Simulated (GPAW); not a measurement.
# ZrSiO (P4/nmm) in GPAW: a series of runs

One crystal, ZrSiO, is run at these levels: PBEsol; tasks: band structure.

All numbers are computed with GPAW 26.7.0; they aren't measurements. Logs are shortened: lines on timing, memory, paths and dates and some standing lists are left out, and cuts for length are marked. The log counts tension as positive stress, the text compression.

## 1. The crystal as given

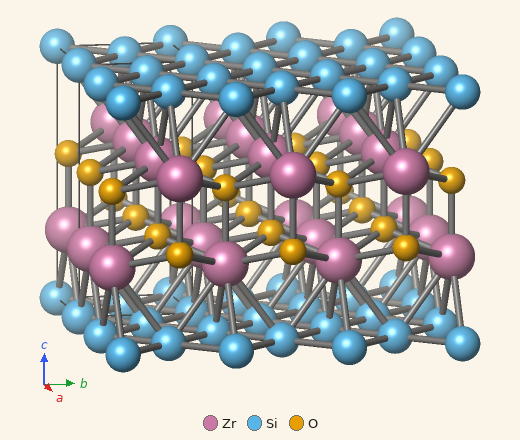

The structure, seen slightly off an axis (zirconium pink, silicon blue, oxygen amber).

The cell comes from a database or a generator and needn't be the stable form of this composition.

## 2. Band structure, PBEsol

File run.py:

```python
from ase import Atoms
from ase.dft.bandgap import bandgap
from ase.io import write
from ase.units import GPa
from gpaw import GPAW, PW, setup_paths

setup_paths.insert(0, '.')

atoms = Atoms(['Zr', 'Zr', 'Si', 'Si', 'O', 'O'],
              cell=[[3.31999, 0.0, 0.0],
                    [0.0, 3.31999, 0.0],
                    [0.0, 0.0, 7.351845]],
              scaled_positions=[[0.5, 0.0, 0.30841],
                                [0.0, 0.5, 0.69159],
                                [0.0, 0.0, 0.0],
                                [0.5, 0.5, 0.0],
                                [0.5, 0.0, 0.611294],
                                [0.0, 0.5, 0.388706]],
              pbc=True)

calc = GPAW(mode=PW(800),
            xc='PBEsol',
            kpts={'size': (8, 8, 4), 'gamma': True},
            occupations={'name': 'fermi-dirac', 'width': 0.05},
            nbands=41,
            convergence={'density': 1e-05, 'energy': 1e-05},
            maxiter=150,
            txt='gpaw.txt')
atoms.calc = calc
energy = atoms.get_potential_energy()
forces = atoms.get_forces()
stress = atoms.get_stress()
calc.write('gs.gpw')
write('result.traj', atoms)
print(f'Energy: {energy:.6f} eV')
print('Forces (eV/A):')
print(forces.round(4))
print('Stress (GPa):', (stress / GPa).round(3))
print('Fermi level:', round(calc.get_fermi_level(), 4), 'eV')
print(f'Gap: {bandgap(calc)[0]:.4f} eV, direct: {bandgap(calc, direct=True)[0]:.4f} eV')

path = atoms.cell.bandpath('GXMGZRAZ,XR,MA', npoints=100, eps=1e-4)
bs_calc = calc.fixed_density(kpts=path, symmetry='off', nbands=61,
                             convergence={'bands': 'CBM+6.0', 'eigenstates': 1e-6}, txt='bands.txt')
bs = bs_calc.band_structure()
bs.write('bs.json')
print(f'Gap on the path: {bandgap(bs_calc)[0]:.4f} eV')
```

Potentials or basis: PAW data sets generated in the run's folder for this functional, pw.

The run is started by

```console
$ gpaw-setup -f PBEsol O Si Zr
$ OMP_NUM_THREADS=1 python run.py
```

gpaw.txt:

```text
__  _  _
 | _ |_)|_||  |
 |__||  | ||/\| - 26.7.0

Input parameters:
  mode=PW(ecut=800.0),
  convergence={'density': 1e-05, 'energy': 1e-05},
  kpts=MonkhorstPack(size=(8, 8, 4), gamma=True),
  maxiter=150,
  nbands=41,
  occupations=Occupations(name='fermi-dirac', width=0.05),
  xc=XC(name='PBEsol')

Diagonalizing LCAO Hamiltonian
Converting LCAO to pw mode
   .-------.
  /|       |
 * |       |
 | |       |
 |Zr       |
 | | O     |
 | |       |
 |O|       |
 | | Zr    |
 | .-------.
 |/   Si  /
 Si------*

Atoms  # Å, Bohr magnetons
|   | symbol |        x |        y |        z |    initial magnetic moments |
|---|--------|----------|----------|----------|-----------------------------|
| 0 |     Zr | 1.659995 | 0.000000 | 2.267383 | ( 0.0000,  0.0000,  0.0000) |
| 1 |     Zr | 0.000000 | 1.659995 | 5.084462 | ( 0.0000,  0.0000,  0.0000) |
| 2 |     Si | 0.000000 | 0.000000 | 0.000000 | ( 0.0000,  0.0000,  0.0000) |
| 3 |     Si | 1.659995 | 1.659995 | 0.000000 | ( 0.0000,  0.0000,  0.0000) |
| 4 |      O | 1.659995 | 0.000000 | 4.494139 | ( 0.0000,  0.0000,  0.0000) |
| 5 |      O | 0.000000 | 1.659995 | 2.857706 | ( 0.0000,  0.0000,  0.0000) |

Unit cell  # Å
| periodic |        x |        y |        z |  lengths |    angles |
|----------|----------|----------|----------|----------|-----------|
|      yes | 3.319990 | 0.000000 | 0.000000 | 3.319990 | 90.000000 |
|      yes | 0.000000 | 3.319990 | 0.000000 | 3.319990 | 90.000000 |
|      yes | 0.000000 | 0.000000 | 7.351845 | 7.351845 | 90.000000 |

Number of symmetries: 8
Symmetry operations  # r_c * U_cc + t_c -> r_c
|   | kind |            matrix            |
|---|------|------------------------------|
| 0 |  E   |  1, 0, 0,  0, 1, 0,  0, 0, 1 |
| 1 |  σ   |  1, 0, 0,  0,-1, 0,  0, 0, 1 |
| 2 |  C2  |  0, 1, 0,  1, 0, 0,  0, 0,-1 |
| 3 |  S4  |  0, 1, 0, -1, 0, 0,  0, 0,-1 |
| 4 |  S4  |  0,-1, 0,  1, 0, 0,  0, 0,-1 |
| 5 |  C2  |  0,-1, 0, -1, 0, 0,  0, 0,-1 |
| 6 |  σ   | -1, 0, 0,  0, 1, 0,  0, 0, 1 |
| 7 |  C2  | -1, 0, 0,  0,-1, 0,  0, 0, 1 |

BZ-sampling:
  Number of BZ points: 256
  Number of IBZ points: 45

  Monkhorst-Pack size: [8, 8, 4]
  Monkhorst-Pack shift: [0.0625, 0.0625, 0.125]

K-points  # in reciprocal-cell coordinates
|     |                                coordinates |     weight |
|-----|--------------------------------------------|------------|
|   0 | (  0.00000000,   0.00000000,   0.00000000) | 0.00390625 |
|   1 | (  0.00000000,   0.00000000,   0.25000000) | 0.00781250 |
|   2 | (  0.00000000,   0.00000000,   0.50000000) | 0.00390625 |
|   3 | (  0.12500000,   0.00000000,   0.00000000) | 0.01562500 |
|   4 | (  0.12500000,   0.00000000,   0.25000000) | 0.03125000 |
|   5 | (  0.12500000,   0.00000000,   0.50000000) | 0.01562500 |
|   6 | (  0.12500000,   0.12500000,   0.00000000) | 0.01562500 |
|   7 | (  0.12500000,   0.12500000,   0.25000000) | 0.03125000 |
|   8 | (  0.12500000,   0.12500000,   0.50000000) | 0.01562500 |
|   9 | (  0.25000000,   0.00000000,   0.00000000) | 0.01562500 |
| ... |                                            |            |
|  44 | (  0.50000000,   0.50000000,   0.50000000) | 0.00390625 |

Plane wave coefficients: 4190
Cutoff: 800.0 eV

Spin-components: 1 (collinear spins)
Bands:           41
Projectors:      32
Spin-degeneracy: 2
Datatype:        complex128

Parallelization:
  kpt:    1
  domain: 1
  band:   1

Density:
  Valence electrons: 44.0
  Components: 1
  Grid points: [24 24 48]
  Charge: 0.0  # |e|

Potential:
  Grid points: [24 24 48]

species:
  Zr:
    name:    Zirconium
    Z:       40.0
    valence: 12
    core:    28
    charge:  0.0  # [|e|]
    compensation charges:
      type: gauss
      rc: 0.40  # [Å]
      lmax: 2
    cutoffs:
      filter: 2.39  # [Å]
      core: 1.59  # [Å]
    projectors
    | kind |    occ | energy [eV] | rcut [Å] |
    |------|--------|-------------|----------|
    |   4s |  2.000 |     -54.429 |    1.323 |
    |   5s |  2.000 |      -4.463 |    1.323 |
    |   4p |  6.000 |     -32.434 |    1.334 |
    |   5p |  0.000 |      -1.454 |    1.334 |
    |   4d |  2.000 |      -3.613 |    1.244 |
    |    d |        |      23.598 |    1.244 |

    Using partial waves for Zr as LCAO basis

  Si:
    name:    Silicon
    Z:       14.0
    valence: 4
    core:    10
    charge:  0.0  # [|e|]
    compensation charges:
      type: gauss
      rc: 0.33  # [Å]
      lmax: 2
    cutoffs:
      filter: 1.86  # [Å]
      core: 2.06  # [Å]
    projectors
    | kind |    occ | energy [eV] | rcut [Å] |
    |------|--------|-------------|----------|
    |   3s |  2.000 |     -10.768 |    1.058 |
    |   3p |  2.000 |      -4.057 |    1.058 |
    |    s |        |      16.444 |    1.058 |
    |    p |        |      23.155 |    1.058 |
    |    d |        |       0.000 |    1.058 |

    Using partial waves for Si as LCAO basis

  O:
    name:    Oxygen
    Z:       8.0
    valence: 6
    core:    2
    charge:  0.0  # [|e|]
    compensation charges:
      type: gauss
      rc: 0.21  # [Å]
      lmax: 2
    cutoffs:
      filter: 1.17  # [Å]
      core: 0.83  # [Å]
    projectors
    | kind |    occ | energy [eV] | rcut [Å] |
    |------|--------|-------------|----------|
    |   2s |  2.000 |     -23.808 |    0.688 |
    |   2p |  4.000 |      -8.972 |    0.598 |
    |    s |        |       3.404 |    0.688 |
    |    p |        |      18.239 |    0.598 |
    |    d |        |       0.000 |    0.619 |

    Using partial waves for O as LCAO basis

Reference energy: -215487.029055  # eV

eigensolver:
  PPCG
  Converge bands: occupied
  niter=2

density mixing:
  MSR1-Mixer
  Pratt-step length: 0.05
  Maximum mixing coefficient: 0.75
  Old densities: 10
  SVD Regularization: 0.005
  Good broyden scale: 1.0
  Trust region scale: 1.0
  Backstep threshold: 4.0
  History deletion threshold: 6.0
  Fourier metric: weight=20.0, sigma=0.015

occupation numbers:
  Fermi-Dirac:
    width: 0.0500  # eV

poisson solver:
  ecut: 6400.0  # eV

xc functional:
  name: PBEsol with 2 nearest neighbor stencil

convergence criteria:
- Maximum integral of absolute [dens]ity change: 1e-05 electrons / valence electron
- Maximum [total energy] change in last 3 cyles: 1e-05 eV / valence electron
- Maximum integral of absolute [eigenst]ate change: 4e-08 eV^2 / valence electron
maximum number of iterations: 150

SCF iterations
|iter     | |      energy | eigst |  dens |
|---------|-|-------------|-------|-------|
|iter:   1| |  -52.313800 | +0.34 |       |
|iter:   2| |  -51.429297 | -1.41 | -0.95 |
|iter:   3| |  -49.593890 | -0.99 | -1.01 |
|iter:   4| |  -49.607671 | -2.16 | -1.49 |
|iter:   5| |  -49.587711 | -2.59 | -1.66 |
|iter:   6| |  -49.576880 | -3.07 | -1.86 |
|iter:   7| |  -49.576772 | -4.47 | -2.76 |
|iter:   8| |  -49.576779c| -5.83 | -3.38 |
|iter:   9| |  -49.576779c| -7.14 | -3.87 |
|iter:  10| |  -49.576779c| -8.28c| -4.63 |
|iter:  11| |  -49.576779c| -8.87c| -5.25c|

Converged in 11 steps
Energy contributions relative to reference atoms: (reference = -215487.029055)

Energy contributions:
  Kinetic:          33.074430
  Coulomb:         -35.219849
  Zero:              1.030286
  External:          0.000000
  Xc:              -48.458009
  Entropy:          -0.007276
  Spinorbit:         0.000000
  ----------------------------
  Free energy:     -49.580417
  Extrapolated:    -49.576779

dipole moment: (-28.669517, -28.669517, -31.945816)  # |e|*Ang

Fermi level: 10.678
Eigenvalues  # (at kpt = [0.000, 0.000, 0.000])
| band index |      eig [eV] | occ [0-2] |
|------------|---------------|-----------|
|          0 |       -39.360 |     2.000 |
|        ... |               |           |
|         15 |         6.492 |     2.000 |
|         16 |         6.492 |     2.000 |
|         17 |         7.595 |     2.000 |
|         18 |         7.840 |     2.000 |
|         19 |         8.102 |     2.000 |
|         20 |         8.102 |     2.000 |
[... 8 lines left out ...]
|         29 |        13.784 |     0.000 |
|         30 |        13.828 |     0.000 |
|        ... |               |           |
|         40 |        26.696 |     0.000 |

No gap
No difference between direct/indirect transitions

Forces  # eV/Ang
|       x |       y |        z |
|---------|---------|----------|
| 0.00000 | 0.00000 |  0.40170 |  # Zr   0
| 0.00000 | 0.00000 | -0.40170 |  # Zr   1
| 0.00000 | 0.00000 |  0.00000 |  # Si   2
| 0.00000 | 0.00000 |  0.00000 |  # Si   3
| 0.00000 | 0.00000 | -0.12168 |  # O    4
| 0.00000 | 0.00000 |  0.12168 |  # O    5

Stress tensor  # eV/Ang^3
|        x |        y |        z |
|----------|----------|----------|
| 0.042462 | 0.000000 | 0.000000 |
| 0.000000 | 0.042462 | 0.000000 |
| 0.000000 | 0.000000 | 0.050661 |

# Writing to gs.gpw (mode='')
```

Wall time 5.8 min (1 thread of Arm Neoverse V2, shared host); peak memory 0.95 GiB.

What came out:

| Item | Value |
| --- | --- |
| Free energy | -49.5804 eV |
| Pressure | -7.2 GPa |
| Largest force | 0.402 eV/Å |
| Band gap along the path | none (metal or under the smearing width) |

Forces on the atoms (eV/Å):
```
Zr   0.000  0.000  0.402
Zr   0.000  0.000 -0.402
Si   0.000  0.000  0.000
Si   0.000  0.000  0.000
O    0.000  0.000 -0.122
O    0.000  0.000  0.122
```

Stress tensor (GPa, compression positive):
```
-6.80  0.00  0.00
 0.00 -6.80  0.00
 0.00  0.00 -8.12
```

Levels at the corners of the path, in eV from the Fermi level:
```
point  band 18  band 19  band 20  band 21  band 22  band 23  band 24  band 25  band 26  band 27
    Γ    -3.08    -2.84    -2.58    -2.58    -2.17    -0.07     0.74     1.20     1.20     1.75
    X    -5.50    -2.21    -2.21    -0.28    -0.28     0.21     0.21     2.46     2.46     2.96
    M    -5.70    -4.64    -4.64    -2.44    -2.44     1.77     1.77     1.79     1.79     2.99
    Γ    -3.08    -2.84    -2.58    -2.58    -2.17    -0.07     0.74     1.20     1.20     1.75
    Z    -4.19    -2.75    -2.64    -2.58    -2.58     0.70     0.78     1.12     1.12     2.05
    R    -5.29    -3.07    -3.07    -0.06    -0.06     0.56     0.56     2.17     2.17     2.21
    A    -4.89    -4.61    -4.61    -2.54    -2.54     0.60     0.60     2.23     2.23     3.46
    Z    -4.19    -2.75    -2.64    -2.58    -2.58     0.70     0.78     1.12     1.12     2.05
    X    -5.50    -2.21    -2.21    -0.28    -0.28     0.21     0.21     2.46     2.46     2.96
    R    -5.29    -3.07    -3.07    -0.06    -0.06     0.56     0.56     2.17     2.17     2.21
    M    -5.70    -4.64    -4.64    -2.44    -2.44     1.77     1.77     1.79     1.79     2.99
    A    -4.89    -4.61    -4.61    -2.54    -2.54     0.60     0.60     2.23     2.23     3.46
```

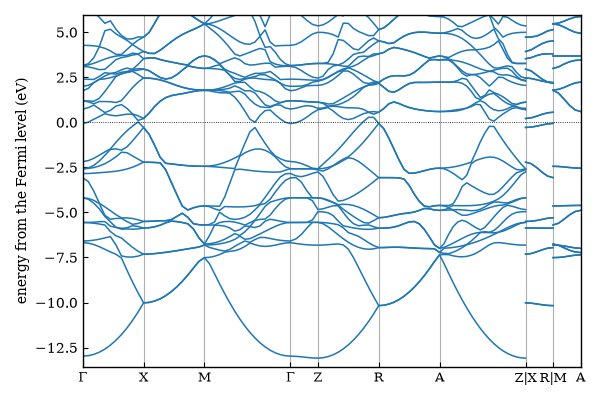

Bands along the path. Deeper bands lie below the picture.

## 3. Band structure, PBEsol, spin-orbit coupling, no magnetisation

run.py, as its differences from that of step 2:

```diff
@@ -1 +1,2 @@
+import numpy as np
 from ase import Atoms
@@ -5,2 +6,3 @@
 from gpaw import GPAW, PW, setup_paths
+from gpaw.spinorbit import soc_eigenstates
 
@@ -47 +49,7 @@
 print(f'Gap on the path: {bandgap(bs_calc)[0]:.4f} eV')
+
+soc = soc_eigenstates(bs_calc, theta=90, phi=0)
+np.savetxt('soc_bands.dat', soc.eigenvalues(), fmt='%.4f')
+mesh = soc_eigenstates('gs.gpw', theta=90, phi=0)
+np.savetxt('soc_mesh.dat', mesh.eigenvalues(), fmt='%.4f')
+print('Fermi level with spin-orbit coupling:', round(mesh.fermi_level, 4), 'eV')
```

Potentials or basis: PAW data sets generated in the run's folder for this functional, pw.

The run is started by

```console
$ gpaw-setup -f PBEsol O Si Zr
$ OMP_NUM_THREADS=1 python run.py
```

Run time: 5.8 min. Hardware: 1 thread of Arm Neoverse V2, shared host; peak memory 1.1 GiB.

Results (log left out):

| Item | Value |
| --- | --- |
| Free energy | -49.5804 eV |
| Pressure | -7.2 GPa |
| Largest force | 0.402 eV/Å |
| Band gap along the path | none (metal or under the smearing width) |

Forces in eV/Å, atoms in the order of the input:
```
Zr   0.000  0.000  0.402
Zr   0.000  0.000 -0.402
Si   0.000  0.000  0.000
Si   0.000  0.000  0.000
O    0.000  0.000 -0.122
O    0.000  0.000  0.122
```

Stress tensor (GPa, compression positive):
```
-6.80  0.00  0.00
 0.00 -6.80  0.00
 0.00  0.00 -8.12
```

Levels at the corners of the path, in eV from the Fermi level:
```tsv
point	band 40	band 41	band 42	band 43	band 44	band 45	band 46	band 47	band 48	band 49
Γ	-2.58	-2.57	-2.57	-2.17	-2.17	-0.07	-0.07	0.74	0.74	1.17
X	-2.21	-0.28	-0.28	-0.28	-0.28	0.21	0.21	0.21	0.21	2.46
M	-4.63	-2.44	-2.44	-2.44	-2.44	1.74	1.74	1.74	1.74	1.82
Γ	-2.58	-2.57	-2.57	-2.17	-2.17	-0.07	-0.07	0.74	0.74	1.17
Z	-2.64	-2.58	-2.58	-2.57	-2.57	0.69	0.69	0.78	0.78	1.09
R	-3.07	-0.06	-0.06	-0.06	-0.06	0.56	0.56	0.56	0.56	2.17
A	-4.60	-2.54	-2.54	-2.54	-2.54	0.60	0.60	0.60	0.60	2.23
Z	-2.64	-2.58	-2.58	-2.57	-2.57	0.69	0.69	0.78	0.78	1.09
X	-2.21	-0.28	-0.28	-0.28	-0.28	0.21	0.21	0.21	0.21	2.46
R	-3.07	-0.06	-0.06	-0.06	-0.06	0.56	0.56	0.56	0.56	2.17
M	-4.63	-2.44	-2.44	-2.44	-2.44	1.74	1.74	1.74	1.74	1.82
A	-4.60	-2.54	-2.54	-2.54	-2.54	0.60	0.60	0.60	0.60	2.23
```

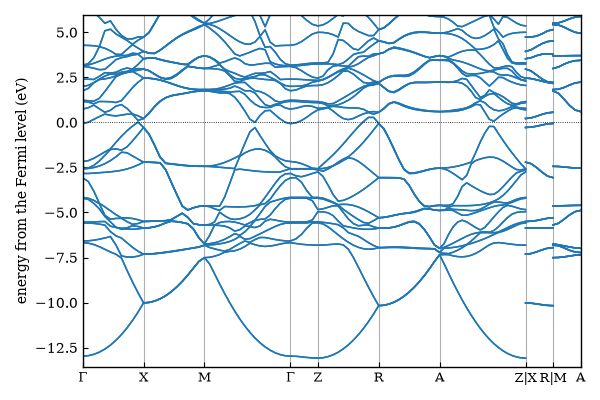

Bands along the path. Deeper bands lie below the picture.

Caveat: spin-orbit coupling was added after a scalar SCF, so levels and gaps hold it while energy, forces, pressure and moments don't; this program's spin-orbit splittings come out too wide for heavy elements.
